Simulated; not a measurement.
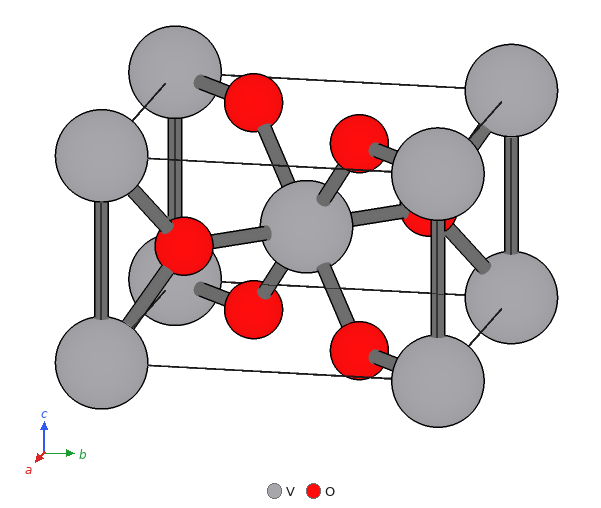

The figure gives a ball-and-stick picture of the atoms, viewed slightly off an axis. One conventional unit cell is framed, with atoms on its boundary repeated.

Size of the cell: a = 4.53 Å, b = 4.53 Å, c = 2.81 Å, α = 90.00°, β = 90.00°, γ = 90.00°.

Connected in the drawing: O–V up to 2.41 Å, V–V up to 2.82 Å (cut-off distances).

The composition is VO2.

Question: Which space group does it belong to?

Answer: P4_2/mnm (No. 136), with V on 2a and O on 4f.

Question: To which structure type does it belong?

Answer: Rutile.

It goes back to an entry, possibly a prediction, of the Crystallography Open Database. It was relaxed at fixed volume with DFT PBE, scalar-relativistic, plane waves, PAW.

At this level of theory the cell isn't at rest (compressed, at 7 GPa), so its distances can differ from those at equilibrium, the more so the softer the solid.

The PBE fixed-volume relaxation behind this (6 atoms in its input) needed 2.5 min of wall time on one thread of Intel Xeon Platinum 8488C (Sapphire Rapids), with a peak memory of 0.93 GiB. The host was shared, so the time is rough. The program was a development build.
